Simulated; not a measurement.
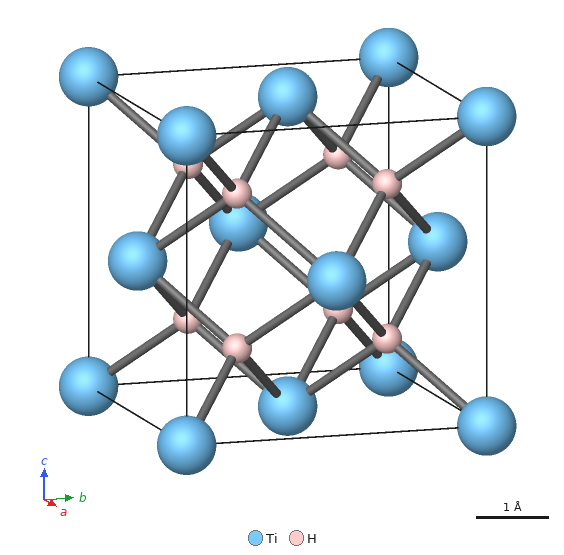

The crystal in a ball-and-stick representation, seen slightly off an axis. The conventional unit cell is outlined; an atom on or near a face, edge or corner is repeated at each equivalent position. Cell: a = 4.42 Å, b = 4.42 Å, c = 4.42 Å, α = 90.00°, β = 90.00°, γ = 90.00°.

Its origin is a structure as deposited in the Crystallography Open Database. Earlier steps of the study may have refined or changed the cell and positions. It was run through an electronic-structure code as a DFT input.

### Caption:

Its composition is TiH2. Its lattice is face-centred cubic, its space group Fm-3m (No. 225). In terms of structure types, this is fluorite (CaF₂ type). The cell has 12 atoms, namely 4 Ti, 8 H. Around each Ti lie eight H in a cubic arrangement at about 1.9 Å. H is linked to four Ti in a tetrahedral arrangement at about 1.9 Å. Some metal-metal contacts may not be counted. The bonds build a three-dimensional framework.

Run with DFT PBEsol, scalar-relativistic, plane waves, PAW and these settings: a 420 eV plane-wave basis, k-points about 0.15 Å⁻¹ apart, Gaussian smearing of 0.1 eV, no spin polarisation.

### Classify it as metallic or gapped, with the value.

No gap: in this calculation bands cross the Fermi level.

### How are the electrons shared out in a Bader analysis?

Ti +1.36 e; H -0.68 e.

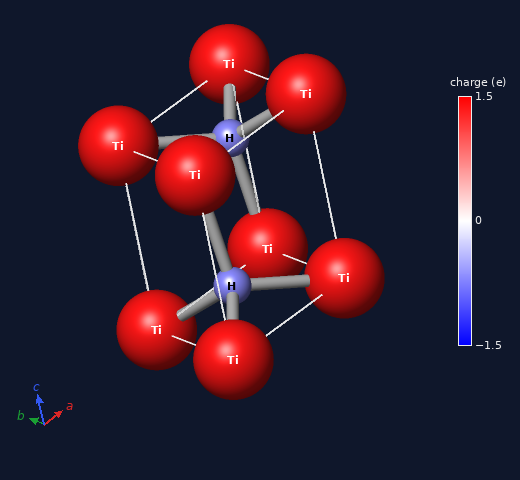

The atoms coloured by those charges. The run's cell of 3 atoms is drawn, so axes and origin can differ from the first picture.

### Is this an equilibrium geometry for the method given?

No. All forces vanish to within 0.01 eV/Å. The pressure is -4.5 GPa, so the cell would contract.

Timing: the PBEsol single point behind this (3 atoms in its input) took 23 s (wall time) on one thread of Arm Neoverse V1. Command: `dft run input.yaml --threads 1 --pin off --max-ram 2560MiB --backend cpu --events-out ev --progress --plain --runs-dir out`. The host was shared with other jobs. The program was a development build.
